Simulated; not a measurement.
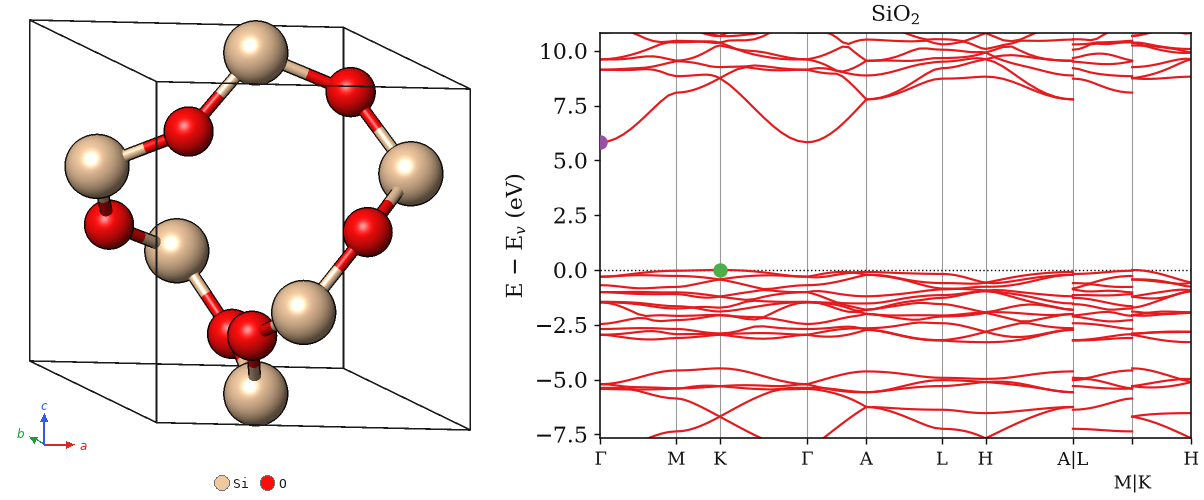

Band structure of SiO2, space group P3_121, 9 atoms in the cell (a = 4.915 Å, c = 5.431 Å (hexagonal axes)), beside the structure. PBEsol, built-in PAW, no spin polarisation, no spin-orbit coupling, 6×6×5 k mesh, 420 eV cutoff, Fermi-Dirac smearing of 0.05 eV. Energies are counted from the top of the valence band.

An insulator. The gap along this path is 5.83 eV and indirect, from the valence-band top at K to the conduction-band bottom at Γ; the smallest direct gap is 6.12 eV, between Γ and A. At M the top valence band lies only 0.04 eV lower. The top valence level at K is a single band, not degenerate (spin aside). The top valence band spans 0.6 eV and the lowest conduction band 3.0 eV. The direct gaps are 7.87 eV at A, 8.91 eV at L and 9.40 eV at H.

The PAW data sets were made with another functional. LDA, GGA and most meta-GGA functionals understate gaps.

The PBEsol band structure behind this (9 atoms in its input) needed 13 s on 4 threads of Arm Neoverse V1, with a peak memory of 0.53 GiB. The host was shared, so the time is rough. The program was a development build.
